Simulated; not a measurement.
**Run report: AgCl, band-structure calculation (part 2 of 2)**

AgCl (Cmcm, 4 atoms in the cell); DFT, HSE06, plane waves, PAW, no spin polarisation; cutoff 420 eV, 6×6×4 k-mesh, fixed occupations. The structure derives from a Materials Project entry. The geometry comes from this level: r2SCAN (a point of a series of strains). It belongs to a series of runs on one base structure; here: hydrostatic strain +5.9%.

Geometry of the input (Å; fractional positions):
```
1.9733  -5.8843  0.0000
1.9733  5.8843  0.0000
0.0000  0.0000  4.1750
Ag 0.3648  0.6352  0.7500
Ag 0.6352  0.3648  0.2500
Cl 0.8678  0.1322  0.2500
Cl 0.1322  0.8678  0.7500
```

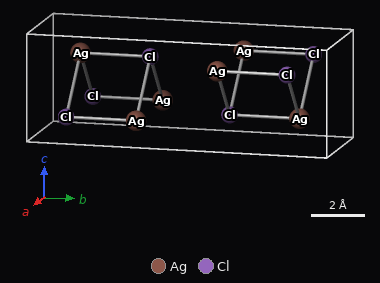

Figure 1. The input geometry (ball-and-stick view of the cell 2 times as large as that of the calculation, set on its symmetry axes, seen slightly off an axis). An atom can appear more than once, as a periodic image.

## Output, continued
```
  k-point 2: bands = ["-88.5585", "-88.5585", "-50.8172", "-50.8172", "-50.7951", "-50.7951", "-50.7945", "-50.7945", "-10.0177", "-10.0177", "0.9711", "0.9711", "1.3777", "1.3777", "1.7125", "1.7125", "2.7082", "2.7082", "2.7829", "2.7829", "3.1288", "3.1288", "4.0103", "4.0103", "5.0659", "5.0659", "11.0418", "11.0418", "13.1144", "13.1144", "14.5214"]
  k-point 38: bands = ["-88.5585", "-88.5585", "-50.8174", "-50.8174", "-50.7950", "-50.7950", "-50.7945", "-50.7945", "-10.0079", "-10.0079", "0.6856", "0.6856", "1.4274", "1.4274", "1.5122", "1.5122", "2.7317", "2.7317", "2.7371", "2.7371", "3.2153", "3.2153", "4.7753", "4.7753", "5.0178", "5.0178", "10.8528", "10.8528", "12.5211", "12.5211", "14.6691"]
```

## File bands.tsv
```
# k_distance	band_0	band_1	band_2	band_3	band_4	band_5	band_6	band_7	band_8	band_9	band_10	band_11	band_12	band_13	band_14	band_15	band_16	band_17	band_18	band_19	band_20	band_21	band_22	band_23	band_24	band_25	band_26	band_27	band_28	band_29	band_30
# fermi_ev = 5.187274
# lock_threshold_ev = 1e-6
# [0, 0, 0] at k_distance = 0.000000
# [-0.5, 0.5, 0] at k_distance = 0.533893
# [-0.2781134039, 0.7218865961, 0] at k_distance = 1.240419
# [0.2781134039, 0.2781134039, 0] at k_distance = 1.803531
# [0, 0, 0.5] at k_distance = 2.965614
# [0.2781134039, 0.2781134039, 0.5] at k_distance = 3.851176
# [-0.2781134039, 0.7218865961, 0.5] at k_distance = 4.414288
# [-0.5, 0.5, 0.5] at k_distance = 5.120815
# [0, 0.5, 0] at k_distance = 6.248273
# [0.244792, 0.242188, 0] at k_distance = 6.517409
# levels_relative_to = fermi_ev
# free_energy_ev = -17349.819274
# largest_residual_norms_ev = 5.555e-4 5.838e-4 9.402e-5 1.026e-4 9.205e-5 1.149e-4 1.162e-4 1.282e-4 2.209e-4 2.194e-4 1.120e-3 1.417e-3 1.263e-3 1.278e-3 2.283e-3 1.520e-3 2.269e-3 2.023e-3 2.304e-3 2.221e-3 1.927e-3 1.640e-3 1.686e-3 1.804e-3 1.246e-3 1.546e-3 7.927e-4 8.463e-4 7.489e-4 7.903e-4 1.081e-3
0.000000	-93.745856	-93.745713	-56.006034	-56.002875	-55.982527	-55.981922	-55.981479	-55.981017	-15.524744	-15.127684	-3.789026	-2.901217	-2.870458	-2.775064	-2.773059	-2.711399	-2.690115	-2.615663	-2.550515	-2.434803	-2.412183	-2.376823	-1.769175	-1.679226	-1.571363	-1.099998	2.076887	4.528449	8.852583	9.913940	11.385144
0.533893	-93.745786	-93.745778	-56.004982	-56.003966	-55.981984	-55.981939	-55.981586	-55.981448	-15.351962	-15.297636	-3.688754	-3.582128	-2.873747	-2.822352	-2.809361	-2.701873	-2.695050	-2.651752	-2.513875	-2.391087	-2.178662	-1.954471	-1.825403	-1.748830	-1.604322	-1.417884	3.618771	4.474330	8.516071	9.468829	9.915858
1.240419	-93.745779	-93.745713	-56.005393	-56.003530	-55.983275	-55.983131	-55.982137	-55.981322	-15.214762	-15.100465	-4.466098	-4.218051	-4.047288	-3.903810	-3.782072	-3.293536	-2.552077	-2.504616	-2.367292	-2.351811	-1.999493	-1.937098	-1.021793	-0.482527	-0.136390	-0.070825	5.170119	6.560465	6.872373	8.128436	8.898463
1.803531	-93.745779	-93.745713	-56.005393	-56.003530	-55.983275	-55.983131	-55.982137	-55.981322	-15.214762	-15.100465	-4.466098	-4.218051	-4.047288	-3.903810	-3.782072	-3.293536	-2.552077	-2.504616	-2.367292	-2.351811	-1.999493	-1.937098	-1.021793	-0.482527	-0.136390	-0.070825	5.170119	6.560465	6.872373	8.128436	8.898463
2.965614	-93.745771	-93.745771	-56.004478	-56.004478	-55.982350	-55.982350	-55.981727	-55.981727	-15.204945	-15.204945	-4.216190	-4.216190	-3.809615	-3.809615	-3.474823	-3.474823	-2.479045	-2.479045	-2.404353	-2.404352	-2.058500	-2.058500	-1.176950	-1.176950	-0.121417	-0.121417	5.854503	5.854503	7.927119	7.927119	9.334101
3.851176	-93.745744	-93.745744	-56.004438	-56.004438	-55.983068	-55.983068	-55.981927	-55.981927	-15.130529	-15.130529	-3.587455	-3.587455	-3.511003	-3.511003	-2.875159	-2.875159	-2.682797	-2.682797	-2.329138	-2.329138	-2.284340	-2.284340	-2.033558	-2.033558	-1.290294	-1.290294	4.545362	4.545362	8.850661	8.850661	9.579603
4.414288	-93.745744	-93.745744	-56.004438	-56.004438	-55.983068	-55.983068	-55.981927	-55.981927	-15.130529	-15.130529	-3.587455	-3.587455	-3.511003	-3.511003	-2.875159	-2.875159	-2.682797	-2.682797	-2.329138	-2.329138	-2.284340	-2.284340	-2.033558	-2.033558	-1.290294	-1.290294	4.545362	4.545362	8.850661	8.850661	9.579603
5.120815	-93.745774	-93.745774	-56.004628	-56.004628	-55.982300	-55.982300	-55.981745	-55.981745	-15.195197	-15.195197	-4.501671	-4.501671	-3.759883	-3.759883	-3.675074	-3.675074	-2.455609	-2.455609	-2.450180	-2.450180	-1.971964	-1.971964	-0.411976	-0.411976	-0.169456	-0.169456	5.665559	5.665559	7.333831	7.333831	9.481845
6.248273	-93.745784	-93.745706	-56.005487	-56.003420	-55.983281	-55.983221	-55.982190	-55.981280	-15.229905	-15.074586	-4.409666	-4.315704	-4.071155	-3.917168	-3.871433	-3.274831	-2.568379	-2.457517	-2.349921	-2.338267	-2.006186	-1.792662	-0.909832	-0.738230	-0.113835	-0.003459	5.465232	6.189186	6.992776	8.033197	8.565279
6.517409	-93.745786	-93.745704	-56.005508	-56.003409	-55.983274	-55.983231	-55.982196	-55.981261	-15.235242	-15.069927	-4.487303	-4.278098	-4.074829	-3.909355	-3.797299	-3.221998	-2.578009	-2.490649	-2.359767	-2.341943	-1.949508	-1.889823	-1.152755	-0.466193	-0.127715	0.004793	5.458403	6.187924	6.945307	7.537478	8.856955
```

## File rho_z.tsv
```
# z_ang	rho[e/angstrom^3]
# format = dft-planar-average/11
# lattice	1.973252345	-5.884315034	0.000000000
# lattice	1.973252345	5.884315034	0.000000000
# lattice	0.000000000	0.000000000	4.175023641
# sites	4
# site	47	1.973252345	1.591142079	3.131267731
# site	47	1.973252345	-1.591142079	1.043755910
# site	17	1.973252345	-4.328278343	1.043755910
# site	17	1.973252345	4.328278343	3.131267731
0.000000	1.535291e-1
0.139167	1.720036e-1
0.278335	2.357733e-1
0.417502	3.581362e-1
0.556670	5.344419e-1
0.695837	7.329144e-1
0.835005	9.057840e-1
0.974172	1.006692e0
1.113340	1.006692e0
1.252507	9.057840e-1
1.391675	7.329144e-1
1.530842	5.344419e-1
1.670009	3.581362e-1
1.809177	2.357733e-1
1.948344	1.720036e-1
2.087512	1.535291e-1
2.226679	1.720036e-1
2.365847	2.357733e-1
2.505014	3.581362e-1
2.644182	5.344419e-1
2.783349	7.329144e-1
2.922517	9.057840e-1
3.061684	1.006692e0
3.200851	1.006692e0
3.340019	9.057840e-1
3.479186	7.329144e-1
3.618354	5.344419e-1
3.757521	3.581362e-1
3.896689	2.357733e-1
4.035856	1.720036e-1
```

## File v_z.tsv
```
# z_ang	v_es[eV]	v_tot[eV]
# format = dft-planar-average/11
# xc	hse06
# density_cutoff_ev	1680
# datasets	Ag=:simpson_from_first_knot:soft:fock:shift=0	Cl=:simpson_from_first_knot:soft:fock:shift=0
# lattice	1.973252345	-5.884315034	0.000000000
# lattice	1.973252345	5.884315034	0.000000000
# lattice	0.000000000	0.000000000	4.175023641
# sites	4
# site	47	1.973252345	1.591142079	3.131267731
# site	47	1.973252345	-1.591142079	1.043755910
# site	17	1.973252345	-4.328278343	1.043755910
# site	17	1.973252345	4.328278343	3.131267731
0.000000	9.129765e0	2.489219e0
0.139167	8.791587e0	2.041182e0
0.278335	7.813249e0	7.783309e-1
0.417502	6.358561e0	-1.053988e0
0.556670	4.760279e0	-3.056704e0
0.695837	3.337042e0	-4.860451e0
0.835005	2.293459e0	-6.208472e0
0.974172	1.742629e0	-6.927699e0
1.113340	1.742629e0	-6.927699e0
1.252507	2.293459e0	-6.208472e0
1.391675	3.337042e0	-4.860451e0
1.530842	4.760279e0	-3.056704e0
1.670009	6.358561e0	-1.053988e0
1.809177	7.813249e0	7.783309e-1
1.948344	8.791587e0	2.041182e0
2.087512	9.129765e0	2.489219e0
2.226679	8.791587e0	2.041182e0
2.365847	7.813249e0	7.783309e-1
2.505014	6.358561e0	-1.053988e0
2.644182	4.760279e0	-3.056704e0
2.783349	3.337042e0	-4.860451e0
2.922517	2.293459e0	-6.208472e0
3.061684	1.742629e0	-6.927699e0
3.200851	1.742629e0	-6.927699e0
3.340019	2.293459e0	-6.208472e0
3.479186	3.337042e0	-4.860451e0
3.618354	4.760279e0	-3.056704e0
3.757521	6.358561e0	-1.053988e0
3.896689	7.813249e0	7.783309e-1
4.035856	8.791587e0	2.041182e0
```

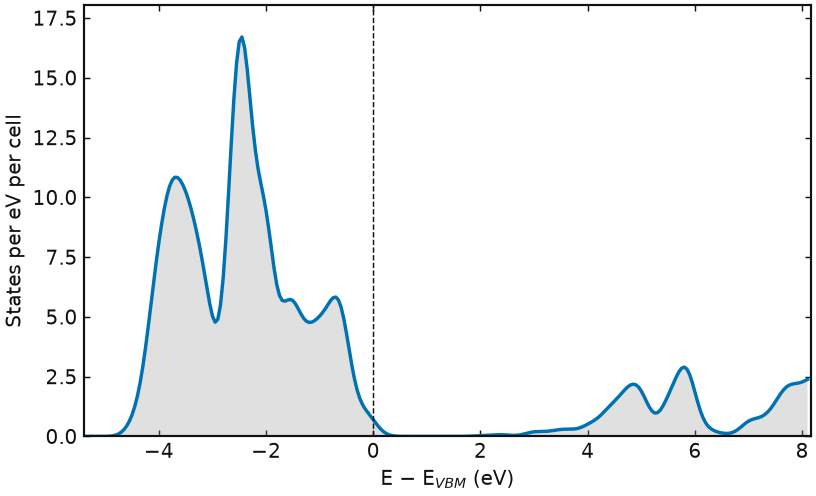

Figure 2. Density of states (the curve is built from the levels of the k mesh with Gaussians 0.4 eV wide, which also blur the band edges), with energies from the valence-band top. There is a gap of 2.08 eV on the k-point mesh. Small ripples come from the finite k-point mesh.

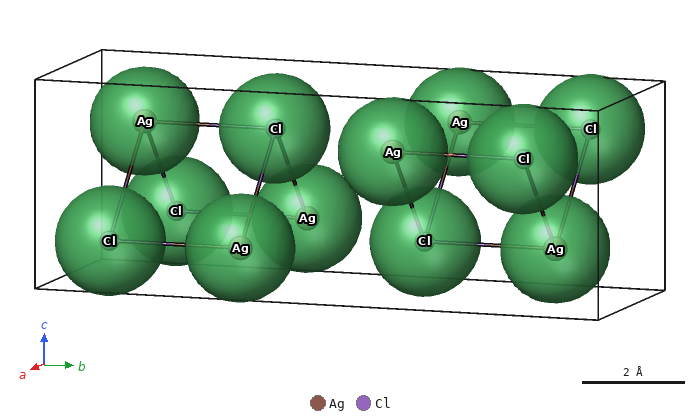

Figure 3. Isosurface of the valence charge density (pseudo) at 0.4 e/Å³ (green), seen slightly off an axis. Sticks mark near contacts. The outline is the cell set on symmetry axes. At this value the density breaks into separate islands; it holds about 85 % of the electrons treated as valence (semicore included). It is pinched off along the Ag–Cl (2.74 Å) and Ag–Cl (2.87 Å) contacts. On the grid the lowest density along these lines, outside the cores, is 0.24 e/Å³ (Ag–Cl, 2.74 Å) and 0.18 e/Å³ (Ag–Cl, 2.87 Å). The plotted fields are those of the smooth pseudo-waves, so they aren't physical inside the PAW spheres.

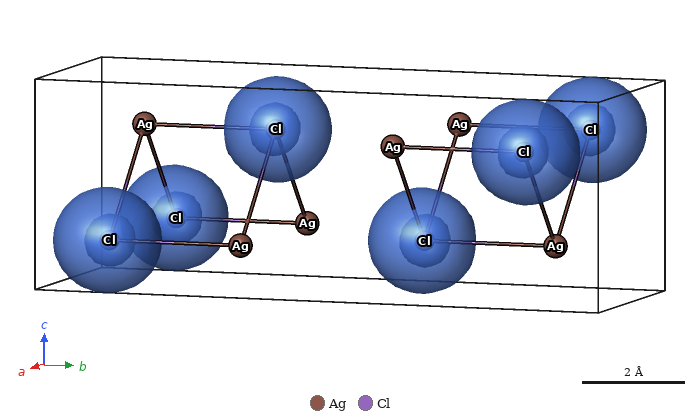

Figure 4. Isosurface of the ELF at 0.8 (blue), seen slightly off an axis. Core shells and regions of very low density are left out. Sticks mark near contacts. The outline is the cell set on symmetry axes.

## Key numbers

- outcome: converged
- space group (tolerance 0.01 Å): Cmcm (63)
- electrons treated: 52
- free energy: −17349.8193 eV
- Fermi energy: 5.187 eV
- gap on the k-point mesh: 2.08 eV
- pressure: −2.80 GPa
- largest force (length of the vector): 0.051 eV/Å
- wall time: 1.7 min (CPU time 6.3 min)
- peak memory: 3.1 GiB

Warnings of the run: the exchange loop's threshold is looser than advised for the stress; the SCF threshold is looser than advised for the printed stress.

Hardware used: 4 threads of Arm Neoverse V2. The host was shared with other jobs. The program was a development build.
